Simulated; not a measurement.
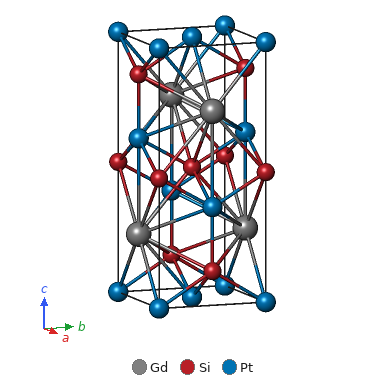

System: GdSi₂Pt₂, space group P4/nmm (No. 129). The picture shows the cell.

Structure:
```xyz
10
Lattice="4.2470 0.0000 0.0000 0.0000 4.2470 0.0000 0.0000 0.0000 9.7892" Properties=species:S:1:pos:R:3 pbc="T T T"
Gd    0.0000    2.1235    7.3031
Gd    2.1235    0.0000    2.4861
Si    0.0000    0.0000    4.8946
Si    2.1235    2.1235    4.8946
Si    0.0000    2.1235    1.2862
Si    2.1235    0.0000    8.5030
Pt    0.0000    0.0000    0.0000
Pt    2.1235    2.1235    0.0000
Pt    0.0000    2.1235    3.6975
Pt    2.1235    0.0000    6.0916
```

Input of one of the runs behind the figure:
```
crystal:
  lattice:
    - [4.2470337098, 0.0, 0.0]
    - [0.0, 4.2470337098, 0.0]
    - [0.0, 0.0, 9.789156791]
  atoms:
    - { symbol: Gd, position: [0.0, 0.5, 0.7460380711], spin: 7.0 }
    - { symbol: Gd, position: [0.5, 0.0, 0.2539619289], spin: -7.0 }
    - { symbol: Si, position: [0.0, 0.0, 0.5] }
    - { symbol: Si, position: [0.5, 0.5, 0.5] }
    - { symbol: Si, position: [0.0, 0.5, 0.1313855393] }
    - { symbol: Si, position: [0.5, 0.0, 0.8686144607] }
    - { symbol: Pt, position: [0.0, 0.0, 0.0] }
    - { symbol: Pt, position: [0.5, 0.5, 0.0] }
    - { symbol: Pt, position: [0.0, 0.5, 0.3777183138] }
    - { symbol: Pt, position: [0.5, 0.0, 0.6222816862] }
basis:
  ecutwfc: 420
  ecutrho_ratio: 4
kpoints:
  mp_grid: { grid: [6, 6, 2] }
hamiltonian:
  xc: pbe
  hubbard: { sites: [{ species: Gd, l: f, u_eff: 6.0 }] }
scf:
  occupations: { method: gaussian, width: 0.05 }
  lower_state_search: "off"
output:
  forces: true
  stress: true
  eigenvalues: true
  populations: true
  hubbard: { sites: [{ species: Gd, l: f }] }
  write_density: true
  write_potential: true
  elf: true
  volumetric_format: npy
magnetization:
  spin_polarized: true
checkpoint:
  read: start.run
  write: ck
  compress: false
  write_wavefunctions: false
  write_every: 100000
```

Command:
```bash
dft run input.yaml --threads 4 --pin off --max-ram 8192MiB --backend cpu --events-out ev --progress --plain --runs-dir out
```

Calculation: plane-wave density functional theory, PAW datasets, Gaussian smearing 0.05 eV: magnetic starts at the geometry given; energies counted from the first row's state on a like mesh; signs (u up, d down) over the magnetic atoms in order. Level: PBE+U, collinear spin. Hubbard U_eff: Gd 6 eV.

| setting | value |
| --- | --- |
| PAW set | soft_2 |
| wave cutoff | 420 eV |
| k mesh of first row | 6×6×2 |

Key: 1 = ferromagnetic (signs uu); 2 = no spin polarisation; 3 = antiferromagnetic in the cell (signs ud); 4 = small parallel starting moments (signs uu).

Describe the result: the energy relative to the first start of each magnetic start.

Among these starts the lowest are no. 1 and no. 4, which are equal within what the calculation resolves; the next, no. 3, is 1 meV/atom higher. In rising order: no. 1 (0), no. 4 (0), no. 3 (1), no. 2 (2040), in meV/atom. The largest moment, in μB, is 7.116 for no. 1, 0.000 for no. 2, 7.103 for no. 3 and 7.116 for no. 4. The pressure, in GPa, is 0.00 for no. 1, 2.39 for no. 2, 0.02 for no. 3 and 0.00 for no. 4.

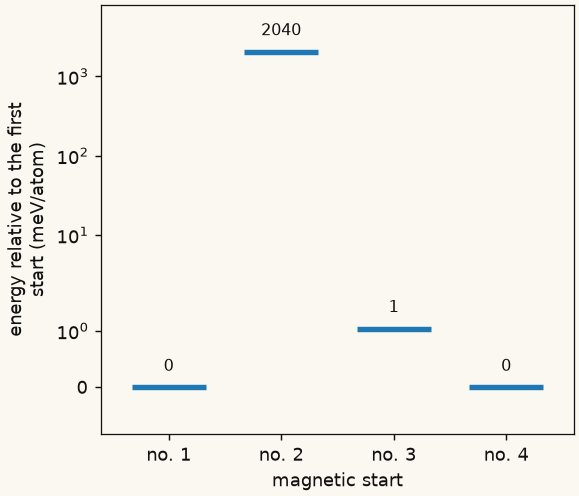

The energy axis is linear near zero and logarithmic beyond.

Wall time of the runs with 10 atoms in the input, where recorded: PBE+U single point (3 runs), 12 to 23 s each; PBE+U fixed-volume relaxation, 30 s. They ran on 4 threads of AMD EPYC 7R43 (Zen 3). This isn't a like-for-like benchmark. The hosts were shared, so the times are rough. The program was a development build.
